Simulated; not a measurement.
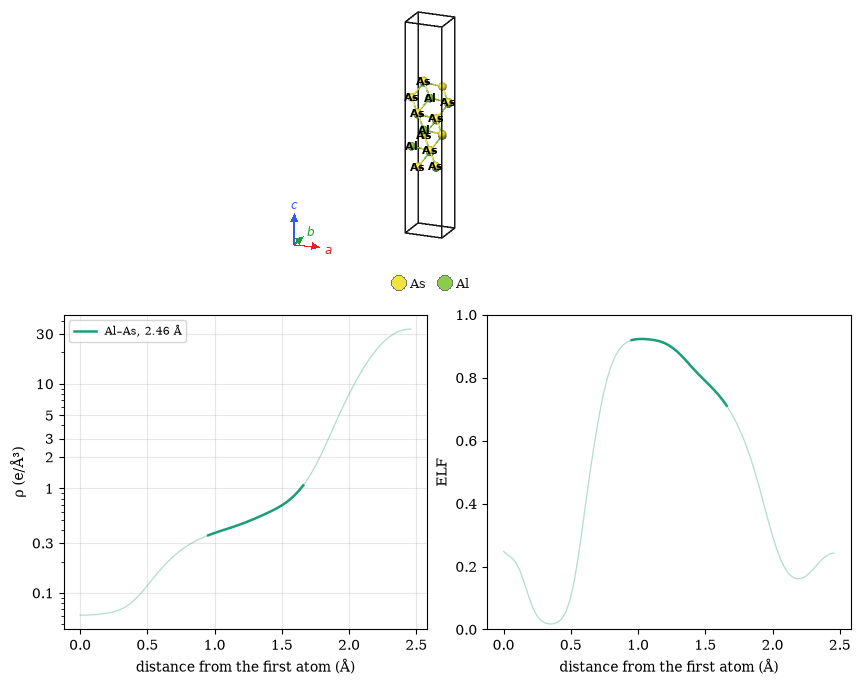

Figure 1: Al9As10 (slab). Valence electron density and electron localisation function along straight lines between neighbouring atoms. Thin, pale parts lie inside the atomic spheres. The structure is drawn too.

Not relaxed (largest force component 1.7 eV/Å); computed without spin polarisation.

Method: DFT PBEsol, scalar-relativistic, plane waves, PAW.

The density is the valence pseudo-density of a PAW calculation; it isn't the true density close to the nuclei.

Input file:

```
crystal:
  lattice:
    - [5.6745964864, 0.0, 0.0]
    - [-2.8372982432, 6.3443917443, 0.0]
    - [0.0, 0.0, 26.4199051397]
  atoms:
    - { symbol: As, position: [0.1, 0.7, 0.2838768709] }
    - { symbol: Al, position: [0.7, 0.4, 0.3078905519] }
    - { symbol: As, position: [0.8, 0.1, 0.3319042329] }
    - { symbol: Al, position: [0.4, 0.8, 0.3559179139] }
    - { symbol: As, position: [0.5, 0.5, 0.3799315949] }
    - { symbol: Al, position: [0.1, 0.2, 0.4039452759] }
    - { symbol: As, position: [0.2, 0.9, 0.427958957] }
    - { symbol: Al, position: [0.8, 0.6, 0.451972638] }
    - { symbol: As, position: [0.9, 0.3, 0.475986319] }
    - { symbol: Al, position: [0.5, 0.0, 0.5] }
    - { symbol: As, position: [0.6, 0.7, 0.524013681] }
    - { symbol: Al, position: [0.2, 0.4, 0.548027362] }
    - { symbol: As, position: [0.3, 0.1, 0.572041043] }
    - { symbol: Al, position: [0.9, 0.8, 0.5960547241] }
    - { symbol: As, position: [0.0, 0.5, 0.6200684051] }
    - { symbol: Al, position: [0.6, 0.2, 0.6440820861] }
    - { symbol: As, position: [0.7, 0.9, 0.6680957671] }
    - { symbol: Al, position: [0.3, 0.6, 0.6921094481] }
    - { symbol: As, position: [0.4, 0.3, 0.7161231291] }
basis:
  ecutwfc: 420
kpoints:
  mp_grid: { grid: [5, 4, 1] }
hamiltonian:
  xc: pbesol
scf:
  occupations: { method: gaussian, width: 0.05 }
output:
  forces: true
  stress: true
  eigenvalues: true
  write_density: true
  write_potential: true
  elf: true
  volumetric_format: npy
efield:
  axis: 3
  dipole_correction: true
  ramp_width: 0.04
```

Command:

```sh
dft run input.yaml --threads 2 --pin off --max-ram 5120MiB --backend cpu --events-out ev --progress --plain --runs-dir out
```

**What can be read from the curves?**

Al–As (2.46 Å): ρ is about 0.47 e/Å³ halfway; the ELF peaks at about 0.90 between the atoms.

The PBEsol single point behind this (19 atoms in its input) took 27 s of wall time on 2 threads of AMD EPYC 9R45 (Zen 5), with a peak memory of 1.9 GiB. The host was shared with other jobs. The program was a development build.
